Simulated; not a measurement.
# Sc₃In: what the electrons do

Space group P6_3/mmc; the calculation finds a residual pressure of about −2 GPa at this fixed cell.

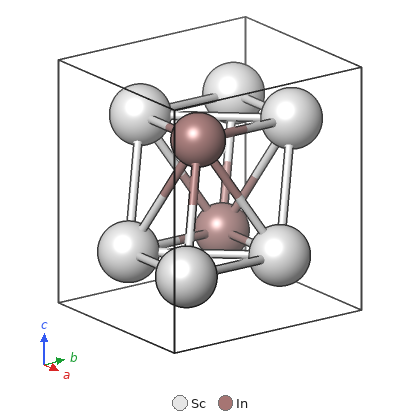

The conventional cell.

Input

```
crystal:
  lattice:
    - [6.421, 0.0, 0.0]
    - [-3.2105, 5.5607491177, 0.0]
    - [0.0, 0.0, 5.183]
  atoms:
    - { symbol: Sc, position: [0.833, 0.167, 0.25] }
    - { symbol: Sc, position: [0.666, 0.833, 0.75] }
    - { symbol: Sc, position: [0.833, 0.666, 0.25] }
    - { symbol: Sc, position: [0.167, 0.833, 0.75] }
    - { symbol: Sc, position: [0.334, 0.167, 0.25] }
    - { symbol: Sc, position: [0.167, 0.334, 0.75] }
    - { symbol: In, position: [0.3333333333, 0.6666666667, 0.25] }
    - { symbol: In, position: [0.6666666667, 0.3333333333, 0.75] }
basis:
  ecutwfc: 420
  fft_grid_basis: typed
kpoints:
  mp_grid: { grid: [6, 6, 8] }
hamiltonian:
  xc: pbesol
  pseudopotentials: { kind: paw }
scf:
  occupations: { method: gaussian, width: 0.05 }
output:
  forces: true
  stress: true
  eigenvalues: true
  bader: true
  write_density: true
  volumetric_format: npy
  elf: true
```

Launched as:

```sh
dft run input.yaml --threads 2 --pin off --max-ram 4096MiB --backend cpu --events-out ev --progress --plain --runs-dir out
```

The picture shows the conventional cell (a = 6.42 Å, b = 6.42 Å, c = 5.18 Å, α = 90.00°, β = 90.00°, γ = 120.00°).

Level of theory: DFT PBEsol, scalar-relativistic, plane waves, PAW.

Core electrons are frozen (PAW), so the maps are meaningful between the atoms, not at the nuclei.

Part 1: Bonding charge

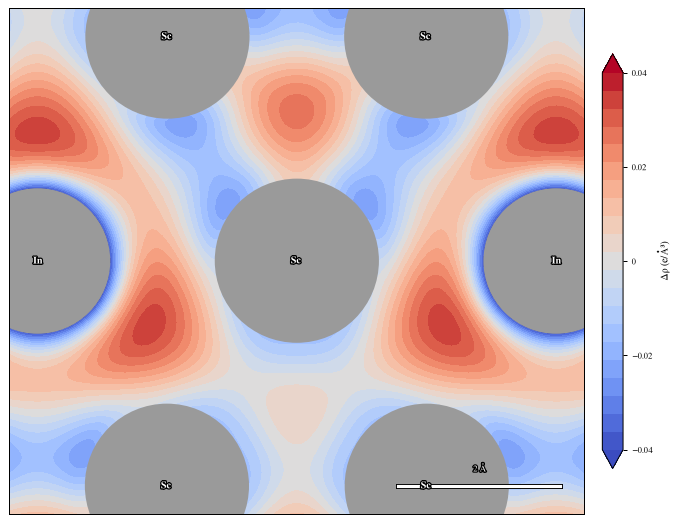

Bonding charge density, ρ(crystal) − Σ ρ(neutral atoms): a map on the (001) plane of the conventional cell, with grey discs over the atomic cores. Cores are masked to 1.0 Å (Sc) and 0.9 Å (In).

What does the deformation density say about the bonding?

In–Sc (3.18 Å): Δρ is +0.018 e/Å³ at the midpoint.
Sc–Sc (3.19 Å): Δρ is −0.010 e/Å³ at the midpoint.
Over the whole cell, outside the masked cores, the largest gain, 0.04 e/Å³, lies 2.3 Å from a scandium nucleus, and the largest loss lies at the edge of the masked core of In.
In all about 0.17 e an atom is rearranged against the free atoms.

Part 2: One group of states

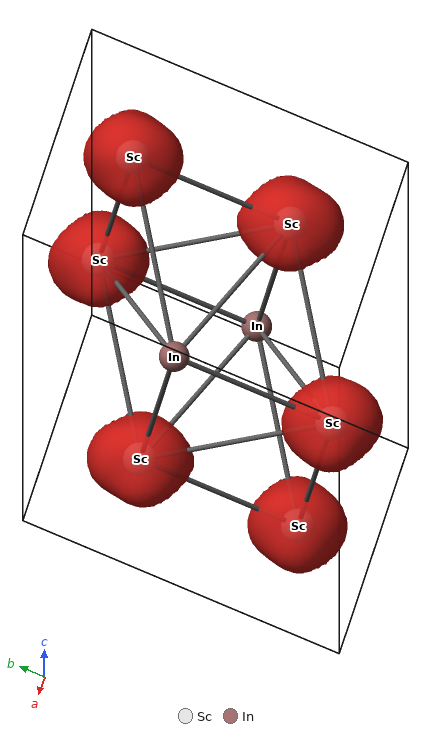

Density of the Kohn–Sham states from −1.2 to 0.0 eV about the Fermi level (the filled states just under the Fermi level), scaled to one electron a cell: red surface at 0.01 1/Å³, in the conventional cell seen at an oblique angle.

What is the character of these states?

Projected on a minimal set of atomic orbitals (Löwdin), they are Sc 3d (75 %) and In 5p (20 %). In space (atomic cells sized by Bader volumes) the density divides as Sc about 75 % and In about 25 %.

Part 3: Change of volume

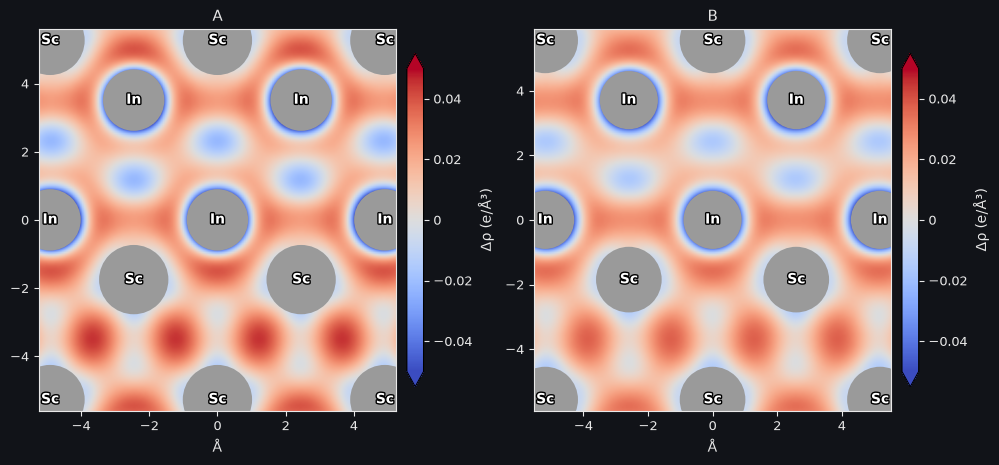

Sc₃In: deformation density on the (110) plane of the conventional cell at two volumes, with the same fractional coordinates and one colour scale. Grey discs cover the cores.

Which panel is the larger cell, by how much, and what changes?

B is the larger cell: A has 85 % of the volume of B.
- From B to A, In–Sc goes from 3.18 to 3.02 Å, and Δρ at its midpoint from +0.018 to +0.02 e/Å³.
- The pressure is −2 GPa in B and 11 GPa in A.
- The rearranged charge is 0.17 e an atom in B and 0.16 e in A.

Part 4: Moving an atom

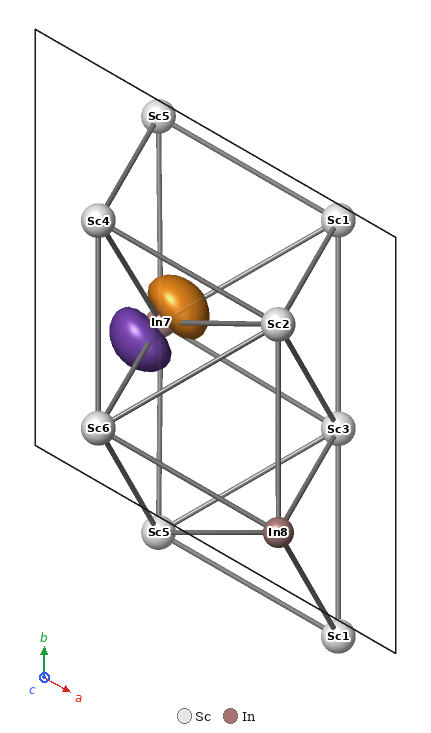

Sc₃In: one atom of the 8-atom cell (and its periodic copies) was moved a little. Density after less density before, orange at +0.3 and purple at −0.3 e/Å³, seen along the c axis; cell a = 6.42 Å, b = 6.42 Å, c = 5.18 Å, α = 90.00°, β = 90.00°, γ = 120.00°. The lobes lie largely inside the PAW sphere, where the density is a smoothed one.

Which atom moved, and which way?

In7 moved towards the orange lobe, up and to the right in the picture. In the run the shift was 0.05 Å roughly along [1 1 0] in the axes of the cell drawn.

What restoring force does the calculation give for this move?

The force on it changes by 0.22 eV/Å along the move, against it: a stiffness of about 4.4 eV/Å² for this sublattice shift.

Part 5: Taking out a sublattice

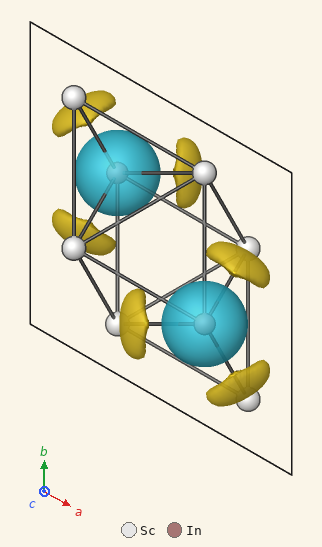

Density of the crystal less the densities of its In sublattice and of the rest (Sc), each computed alone with the atoms in place (the rest without spin, the In sublattice without): yellow surfaces at +0.03 and cyan ones at −0.03 e/Å³, in the conventional cell seen along the c axis (the regions close to the nuclei are left out). Cores are masked to 1.0 Å (Sc) and 0.9 Å (In).

How does charge move when the In sublattice is put in?

Over the whole cell, outside the masked cores, the largest gain, 0.04 e/Å³, lies 1.6 Å from an indium nucleus and 1.9 Å from a scandium one, and the largest loss lies at the edge of the masked core of In. About 0.6 e is rearranged for each In atom. By Bader's partition In carries −2.16 e, so it takes electrons from the rest. Among metals such charges hang on how the charge between the atoms is shared out.

What is E(crystal) − E(In sublattice) − E(rest) for each In atom?

E(crystal) − E(In sublattice) − E(rest) is −5.3 eV for each In atom (negative: bound). The references are the frozen sublattices, not the elements, so this isn't a formation energy. A moment in a sublattice run without spin would make it less negative.

Part 6: Putting it together

The two pressures give a mean stiffness −ΔP/Δln V of about 80 GPa over this range, with the atoms held at their fractional positions.

Cost: 6 timed runs behind this (inputs of 2 to 8 atoms) needed 12 s to 2.6 min of wall time each (median 51 s), on 2 threads of Arm Neoverse N1. The hosts were shared with other jobs. The program was a development build.
